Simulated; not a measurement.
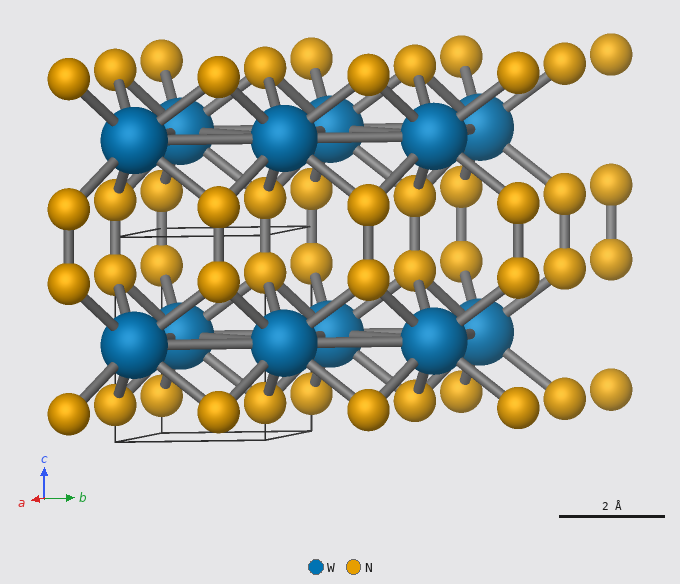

Figure 1. The structure as given in the input (ball-and-stick view of the cell of the calculation, repeated 2 × 3 × 2, seen at an oblique angle).

Band-structure calculation of WN₂

- system: WN₂ (P-6m2, 3 atoms in the cell)
- method: DFT r2SCAN, scalar-relativistic, plane waves, PAW, no spin polarisation

The structure derives from a Materials Project entry. Figures and captions count atoms from 1; the log counts them from 0 in places.

## The input
```yaml
crystal:
  lattice:
    - [2.9253214482, 0.0, 0.0]
    - [-1.4626607241, 2.5334026884, 0.0]
    - [0.0, 0.0, 3.9125964022]
  atoms:
    - { symbol: W, position: [0.6666666667, 0.3333333333, 0.5] }
    - { symbol: "N", position: [0.0, 0.0, 0.8182489054] }
    - { symbol: "N", position: [0.0, 0.0, 0.1817510946] }
basis:
  ecutwfc: 500
kpoints:
  mp_grid: { grid: [12, 12, 8] }
  band_path:
    path:
      - [[0.0, 0.0, 0.0], [0.5, 0.0, 0.0], [0.33333333, 0.33333333, 0.0], [0.0, 0.0, 0.0], [0.0, 0.0, 0.5], [0.5, 0.0, 0.5], [0.33333333, 0.33333333, 0.5], [0.0, 0.0, 0.5]]
      - [[0.5, 0.0, 0.5], [0.5, 0.0, 0.0]]
      - [[0.33333333, 0.33333333, 0.5], [0.33333333, 0.33333333, 0.0]]
    npoints: 14
hamiltonian:
  xc: r2scan
scf:
  occupations: { method: gaussian, width: 0.02 }
  n_extra_bands: 7
output:
  forces: true
  stress: true
  eigenvalues: true
  populations: true
  dos: { projected: true, de: 0.02, nscf_kmesh: { grid: [18, 18, 12] } }
  bader: true
  write_density: true
  write_potential: true
  elf: true
  volumetric_format: npy
```

Launched with:
```bash
dft run input.yaml --threads 1 --pin off --max-ram 2560MiB --backend cpu --events-out ev --progress --plain --runs-dir out
```

## The program's output
```
scf.n_extra_bands = 7 over 12 filled bands (N_el = 24.0): the run solves 19 bands
Engine: dft, x86_64-unknown-linux-gnu
Pseudopotentials: kind: paw
Pseudopotential: W, paw, valence charge 14, recommended cutoff 500 eV (meta_gga), W.paw
Pseudopotential: N, paw, valence charge 5, recommended cutoff 500 eV (meta_gga), N.paw
Functional definition: r2SCAN
  parameter k0 = 0.174
  parameter k1 = 0.065
  parameter a1 = 4.9479
  exchange = r2scan_x(k0 = k0, k1 = k1, a1 = a1)
  correlation = r2scan_c
Crystal: 3 atoms, lattice volume = 28.996 Å³
Basis set: ecut = 500 eV, 723 PW (Γ), exchange–correlation on 96×96×120 points (64 copies of the dense FFT grid, shifted against one another)
Bands: 19, of which v1, the nominal top of the filled ones, is band 12 counted from 1 (11 counted from 0)
Symmetry: 12 space group operations
Space group: P-6m2 (ITA 187), of the structure as read, at distance tolerance 3.1e-5 Å
k-points: 95 of 1152 (time reversal used)
Non-local potential: W, projectors of the file, l = 0: 3, l = 1: 2, l = 2: 2, l = 3: 1
Non-local potential: N, projectors of the file, l = 0: 2, l = 1: 2, l = 2: 1
PAW form: soft (Blöchl's): semilocal exchange-correlation on the pseudo side does not see the compensation charge
PAW frozen core: W, regenerated for the run's functional (the file was generated under x = pbe(κ = 0.804, μ = 0.2195149727645171), c = pbe(β = 0.06672455060314922))
PAW frozen core: N, regenerated for the run's functional (the file was generated under x = pbe(κ = 0.804, μ = 0.2195149727645171), c = pbe(β = 0.06672455060314922))
PAW one-centre angular grid: W, 590 points (default); XC on 160 Gauss nodes
PAW one-centre angular grid: N, 302 points (default); XC on 160 Gauss nodes
Initial density: superposition of atomic densities (neutral atoms: chi_scale 0, normalization atom), corrected by the library's trained network
Initial wavefunctions: pseudopotential atomic-orbital guess
Functional: x = r2scan, c = r2scan; τ floored in thin density (d = 2e-4 eV/Å³)
SCF iter   1: F=—  HF=-11167.894104 eV  |F-HF|=—  |Δ(HF+E_count)|=         —  Δρ=1.32e-2  dr2=2.05e-2  dr2_τ=2.76e-1  ethr=1.77e-3  ⟨swp⟩=6.2  Hψ=9568  notcnv=0  defer=1
preconditioner: auto → none  [insulator: Δε(μ)=1.163 eV  Ē_g=15.094 eV  σ=0.020 eV  W_gap=1.00  n_scr=8 (ndim 8)  ℏωp=27.6 eV  f_vac=0.001  D(μ)=0.00/eV (n_scr^D=0)  ε∞_Penn≈4.3]
SCF iter   2: F=—  HF=-11168.001188 eV  |F-HF|=—  |Δ(HF+E_count)|=   1.07e-1  Δρ=8.02e-3  dr2=1.45e-2  dr2_τ=1.38e-3  ethr=8.55e-5  ⟨swp⟩=2.5  Hψ=3848  notcnv=0  defer=190
SCF iter   3: F=—  HF=-11168.004911 eV  |F-HF|=—  |Δ(HF+E_count)|=   3.72e-3  Δρ=7.07e-3  dr2=1.57e-2  dr2_τ=2.25e-3  ethr=6.04e-5  ⟨swp⟩=2.7  Hψ=2867  notcnv=0  defer=190
SCF iter   4: F=—  HF=-11168.002599 eV  |F-HF|=—  |Δ(HF+E_count)|=   2.31e-3  Δρ=1.14e-3  dr2=4.45e-4  dr2_τ=3.15e-5  ethr=6.04e-5  ⟨swp⟩=2.7  Hψ=2500  notcnv=0  defer=190
SCF iter   5: F=—  HF=-11168.002516 eV  |F-HF|=—  |Δ(HF+E_count)|=   8.39e-5  Δρ=4.19e-4  dr2=5.15e-5  dr2_τ=4.09e-6  ethr=1.85e-6  ⟨swp⟩=2.0  Hψ=2308  notcnv=0  defer=190
SCF iter   6: F=—  HF=-11168.002517 eV  |F-HF|=—  |Δ(HF+E_count)|=   1.83e-6  Δρ=1.77e-4  dr2=9.44e-6  dr2_τ=2.97e-7  ethr=2.14e-7  ⟨swp⟩=1.5  Hψ=1858  notcnv=0  defer=190
SCF iter   7: F=—  HF=-11168.002518 eV  |F-HF|=—  |Δ(HF+E_count)|=   4.72e-7  Δρ=5.02e-5  dr2=6.92e-7  dr2_τ=2.63e-8  ethr=3.93e-8  ⟨swp⟩=2.8  Hψ=2309  notcnv=0  defer=190
SCF iter   8: F=-11168.002518 eV  HF=-11168.002518 eV  |F-HF|=3.17e-8  |Δ(HF+E_count)|=   4.65e-8  Δρ=1.32e-5  dr2=5.38e-8  dr2_τ=2.99e-9  ethr=4.17e-10  ⟨swp⟩=12.8  Hψ=12858  notcnv=0
SCF 1 converged in 8 iterations: F = -11168.002518 eV  dr2 = 5.38e-8
  greatest PAW one-centre occupation: 0.999 electrons in one spin orbital (limit 2), on the W atom at site 0 (counted from 0), in its partial waves of l = 0
NSCF: frozen V_eff on 129 k-points
NSCF: frozen V_eff on 259 k-points
SCF converged after 8 iterations
Free energy (F): -11168.002518 eV
Harris-Foulkes:  -11168.002518 eV  (|F-HF|=3.17e-8)
Internal energy: -11168.002518 eV  (E = F + TS)
E sigma→0 (E₀):  -11168.002518 eV
Fermi energy:    17.924976 eV
--- Per-component energies (eV) ---
  E_band       = -112.834731
  E_kinetic    = 715.550792
  E_local      = -1070.504686  (includes V_loc(G=0)·N_el)
  E_nonlocal   = 89.867305
  E_hartree    = 364.883870
  E_xc         = -368.186591
  E_vxc        = -428.716182  (∫ρ·V_xc dr)
  E_paw        = -8850.406317  (= ΣΔE_a)
  E_vpaw       = -171.868201  (= ΣTr[D̂ρ^β])
  E_aug_tail   = -0.000003  (compensation charges beyond the density's cutoff)
  E_vtau       = 23.067436  (kinetic-family band-sum trace: ∫τ·v_τ [+ j·A + Jᵃ·Aᵃ] dr)
  E_ewald      = -2048.559808
  E_core_change = -0.647078  (= ΣΔE_core)
  E_smearing   = -0.000000  (= −TS)
  E_closure    = 0.000000  (closes the sum)
  Σ components = -11168.002518   (vs F -11168.002518, Δ=0.00e0)
--- Forces (eV/Å), atoms counted from 1 ---
  atom   1  W      0.00000000    -0.00000000     0.00000000
  atom   2  N      0.00000000    -0.00000000    -0.11270829
  atom   3  N      0.00000000    -0.00000000     0.11270829
  max |Σ_I F_I| component: 6.11e-16 eV/Å
--- Stress (GPa, compression-positive) ---
       -5.361760       0.000000       0.000000
       -0.000000      -5.361760       0.000000
        0.000000       0.000000      -6.897849
  P = ⅓ Tr σ = -5.8738 GPa (-58.738 kbar)
--- Band table (eV; the first three rows and the last of 95) ---
  k-point 0: bands = ["-59.3623", "-22.9305", "-22.7192", "-22.7192", "-4.3707", "4.5093", "5.8944", "11.0200", "11.0200", "15.1573", "15.1573", "16.2244", "18.8136", "18.8136", "21.1474", "21.8943", "21.8943", "26.4555", "32.3873"]
  k-point 1: bands = ["-59.3622", "-22.9362", "-22.7191", "-22.7191", "-4.2512", "3.4562", "7.0704", "11.1082", "11.1082", "14.8083", "14.8083", "16.0910", "19.1409", "19.1409", "21.2107", "21.8482", "21.8482", "26.1677", "30.1591"]
  k-point 2: bands = ["-59.3621", "-22.9499", "-22.7185", "-22.7185", "-3.9272", "2.1186", "8.7842", "11.3668", "11.3668", "14.0679", "14.0679", "15.5872", "19.7140", "19.7140", "21.4976", "21.8342", "21.8342", "25.5658", "28.1194"]
  k-point 94: bands = ["-59.2938", "-23.3545", "-23.2541", "-22.7643", "-2.9844", "2.9964", "8.3136", "9.7391", "11.0223", "13.4537", "13.5603", "17.3083", "19.0279", "19.1768", "21.9879", "23.1808", "26.7315", "29.5617", "29.6311"]
--- Löwdin populations: 3 sites ---
  site symbol       q [e]
     0      W     13.0054
     1      N      5.4356
     2      N      5.4356
  spilling = 0.005138 (of n_electrons = 24.000000)
--- Bader charges: 3 sites ---
  site symbol  charge [e]  shift [e]
     0      W      1.8872     0.0008
     1      N     -0.9436     0.0004
     2      N     -0.9436     0.0004
  estimated error of the sums over rays = 5.7e-4 e
```

## File bader_charges.tsv
```
# site	symbol	x_ang	y_ang	z_ang	partial_charge_e	electrons	volume_ang3	relative_density_drop	shared_charge_e	partial_wave_shift_e
# quadrature_error_electrons = 5.7e-4
0	W	1.4627	0.8445	1.9563	1.88723	72.11277	11.03	-	1.88723	0.00081
1	N	0.0000	0.0000	3.2015	-0.94361	7.94361	8.98	-	-0.94361	0.00040
2	N	0.0000	0.0000	0.7111	-0.94362	7.94362	8.98	-	-0.94362	0.00040
```

## File populations.tsv
```
# site	symbol	l	j	q
# orbitals = lowdin
# n_electrons = 24.000000
# spilling = 0.005138
0	W	0_5S	-	1.966217
0	W	0_6S	-	0.497990
0	W	1_5P	-	5.986864
0	W	2_5D	-	4.554378
1	N	0_2S	-	1.444567
1	N	1_2P	-	3.991058
2	N	0_2S	-	1.444567
2	N	1_2P	-	3.991058
```

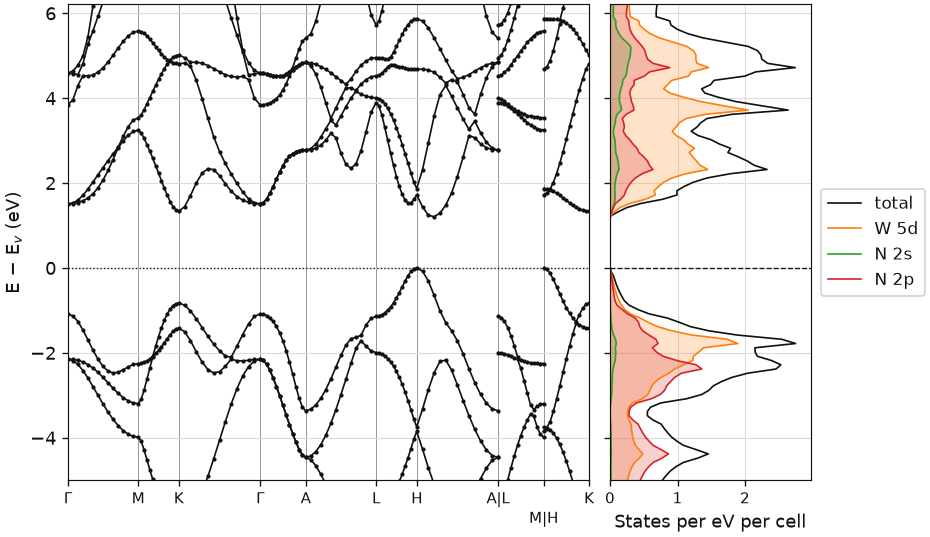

Figure 2. Band structure along Γ–M–K–Γ–A–L–H–A|L–M|H–K and density of states (projected on Löwdin-orthogonalised atomic shells), with energies from the valence-band top. There is a gap of 1.20 eV on this path, indirect, from H to between H and A.

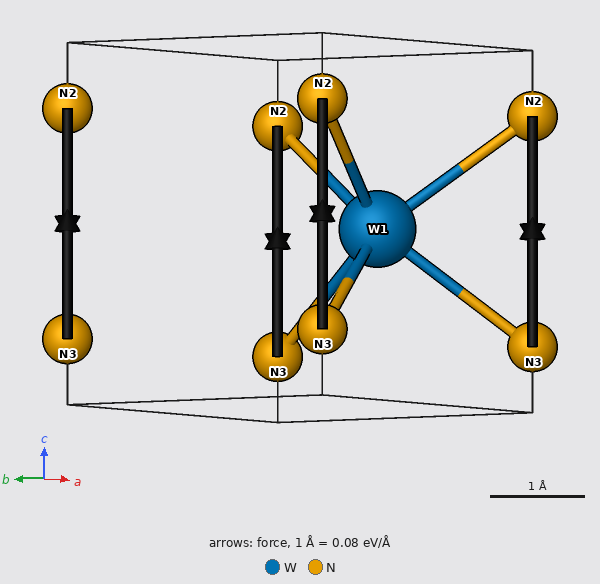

Figure 3. Forces on the atoms as black arrows (ball-and-stick view of the cell of the calculation, seen at an oblique angle; atoms are numbered from 1 in the order of the input). The largest act on N2, N3 (0.11 eV/Å). The geometry is not a stationary point of this energy.

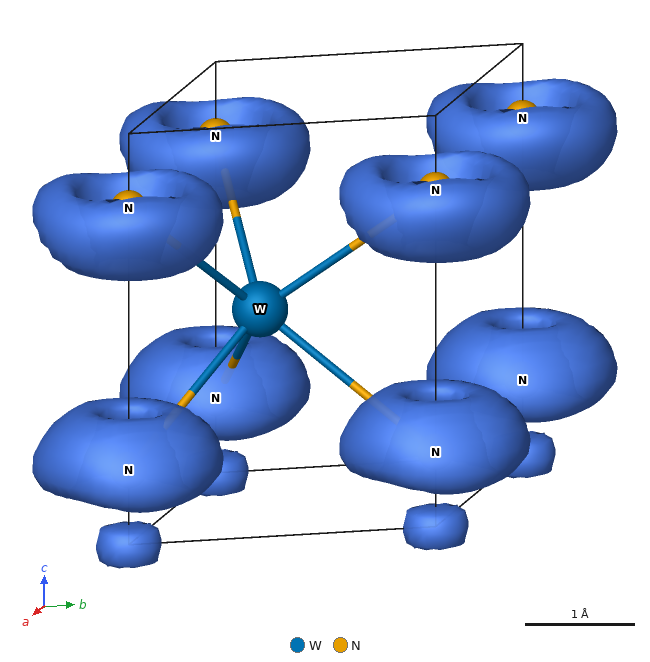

Figure 4. Isosurface of the ELF at 0.75 (blue), seen slightly off an axis. Core shells and regions of very low density are left out. Sticks mark near contacts. The outline is the cell set on symmetry axes. Along the contacts the grid gives the following. N–N (1.42 Å): the ELF peaks at about 0.85 between the atoms (localised, shared-pair bonding). W–N (2.10 Å): the ELF is about 0.25 at the midpoint. The fields are those of the smooth PAW valence density.

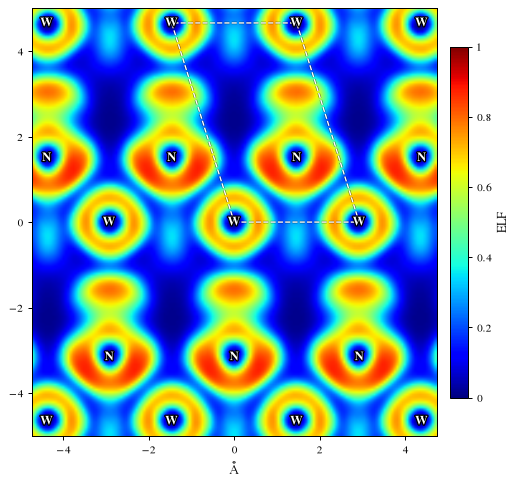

Figure 5. Electron localisation function on the (101) plane of the conventional cell. Atoms in the plane: W and N. W–N (2.10 Å): the ELF is about 0.25 at the midpoint. W–W (2.93 Å): the ELF is about 0.30 at the midpoint. The strong features right at W lie inside the PAW spheres (semicore, d or f shells) and say nothing about bonding.

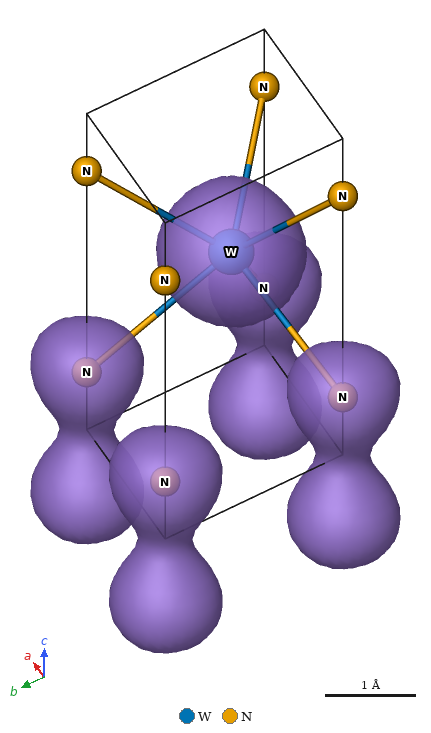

Figure 6. Isosurface of the valence pseudo-density at 1.5 e/Å³ (purple), seen at an oblique angle. Sticks mark near contacts. The outline is the cell set on symmetry axes. At this value the density breaks into separate islands; it holds about 55 % of the electrons treated as valence (semicore included). It is pinched off along the W–N (2.10 Å) and W–W (2.93 Å) contacts. On the grid the lowest density along these lines, outside the cores, is 2.1 e/Å³ (N–N, 1.42 Å), 0.77 e/Å³ (W–N, 2.10 Å) and 0.32 e/Å³ (W–W, 2.93 Å).

## Key numbers

```json
{"quantity": "outcome", "value": "converged"}
{"quantity": "space group (tolerance 0.01 Å)", "value": "P-6m2 (187)"}
{"quantity": "electrons treated", "value": "24"}
{"quantity": "free energy", "value": "−11168.0025 eV"}
{"quantity": "Fermi energy", "value": "17.925 eV"}
{"quantity": "gap on the k-point mesh", "value": "1.23 eV"}
{"quantity": "gap on the band path", "value": "1.20 eV"}
{"quantity": "pressure", "value": "−5.87 GPa"}
{"quantity": "largest force (length of the vector)", "value": "0.113 eV/Å"}
{"quantity": "hardware", "value": "1 thread of Intel Xeon @ 2.50GHz (Skylake/Cascade Lake), 189 GiB of memory available, shared host"}
{"quantity": "wall time", "value": "1.9 min"}
{"quantity": "peak memory", "value": "0.47 GiB"}
```

## Remarks

Spin–orbit coupling is left out, which matters for W. The cell is under a tension of 5.9 GPa at this level, so it is not at its volume of zero pressure.
